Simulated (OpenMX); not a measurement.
## A series of single points on Cu2Se

System: Cu2Se (3 atoms in the cell).
Method: Kohn-Sham DFT of a periodic cell, PBE, OpenMX 2013 PBE set, no spin polarisation (OpenMX 3.8.5).

The 7 runs differ only in the geometry, by an even scaling of the cell at fixed fractional positions. The structure derives from an entry of the Crystallography Open Database.

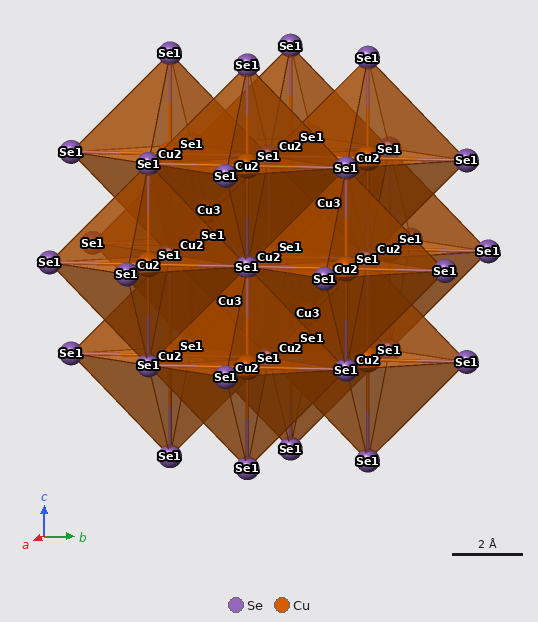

Figure 1. The structure of run 4 (polyhedral view of the cell 4 times as large as that of the calculation, set on its symmetry axes, seen at an oblique angle; polyhedra are completed across the faces of the cell; atoms are numbered from 1 in the order of the input).

### Input of run 4
```
System.CurrrentDirectory             ./
System.Name                          Cu2Se
DATA.PATH                            ./DFT_DATA13
level.of.stdout                      1
level.of.fileout                     0
Species.Number                       2
<Definition.of.Atomic.Species
  Se  Se7.0-s3p2d2           Se_PBE13
  Cu  Cu6.0H-s3p2d2          Cu_PBE13H
Definition.of.Atomic.Species>

Atoms.Number                         3
Atoms.SpeciesAndCoordinates.Unit     FRAC
<Atoms.SpeciesAndCoordinates
    1  Se    0.0000000000    0.0000000000    0.0000000000   3.000  3.000
    2  Cu    0.5000000000    0.5000000000    0.5000000000   9.500  9.500
    3  Cu    0.7500000000    0.7500000000    0.7500000000   9.500  9.500
Atoms.SpeciesAndCoordinates>

Atoms.UnitVectors.Unit               Ang
<Atoms.UnitVectors
     0.0000000000    2.9200000000    2.9200000000
     2.9200000000    0.0000000000    2.9200000000
     2.9200000000    2.9200000000    0.0000000000
Atoms.UnitVectors>

scf.XcType                           GGA-PBE
scf.SpinPolarization                 off
scf.ElectronicTemperature            580.226
scf.energycutoff                     500.0
scf.maxIter                          100
scf.EigenvalueSolver                 band
scf.Kgrid                            9 9 9
scf.Mixing.Type                      rmm-diisk
scf.Init.Mixing.Weight               0.05
scf.Min.Mixing.Weight                0.001
scf.Max.Mixing.Weight                0.3
scf.Mixing.History                   25
scf.Mixing.StartPulay                8
scf.criterion                        1.0e-8
scf.stress.tensor                    on
MD.Type                              nomd
```

Command:
```bash
openmx Cu2Se.dat -nt 1 > Cu2Se.std
```

Run 2 has the same physical settings and fractional positions; its lattice vectors (Å) are:
```
   0.000000    2.880536    2.880536
   2.880536    0.000000    2.880536
   2.880536    2.880536    0.000000
```

### Results, with one run withheld

```tsv
run	volume per atom (Å³)	free energy per atom, from the lowest run given (meV)
1	15.602	27.46
2	15.934	?
3	16.266	5.87
4	16.598	1.20
5	16.930	0.00
6	17.262	2.34
7	17.594	7.39
```

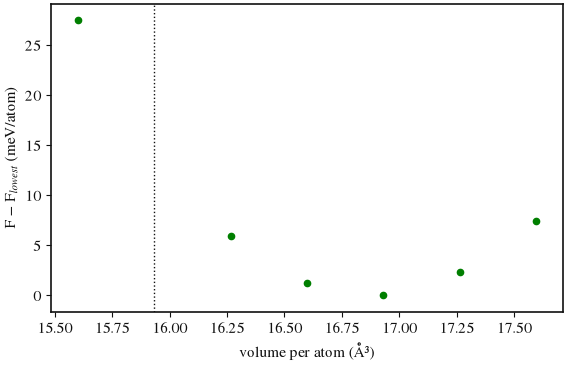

Figure 2. Free energy per atom of the runs given; the dotted line marks run 2.

Fit the runs given and predict run 2.

A cubic polynomial in V^(−2/3) (the Birch–Murnaghan form), fitted to the 6 runs given, misses them by at most 0.08 meV per atom. With x = V^(−2/3) − 0.15314 Å⁻², it reads F = 0.54819 + 928.77 x + 4.1648e+05 x² − 3.2094e+05 x³ (meV per atom). At run 2 it gives 14.49 meV per atom, and the run itself gives 14.29. The fit has its minimum at 16.870 Å³ per atom, where V d²F/dV² gives 81.5 GPa: the bulk modulus at this level, since symmetry fixes the shape and the positions.

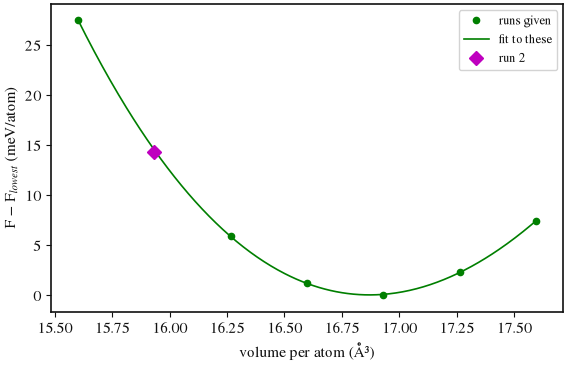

Figure 3. The fit and the withheld run.

### Some lines of the output (run 2)
```
[...]
  Cell_Volume =    322.586575631888 (Bohr^3)
        Total energy (Hartree) at MD = 1
   kloop=0
   kloop=1
   kloop=364
```

Notes: With a small basis of atomic orbitals these values can differ much from converged plane-wave results.

Timing: 7 timed runs behind this (PBE single point; inputs of 3 atoms) took 2.4 to 2.7 min of wall time each (median 2.6 min), on one thread of Arm Neoverse V1. The hosts were shared with other jobs, which can slow a run.
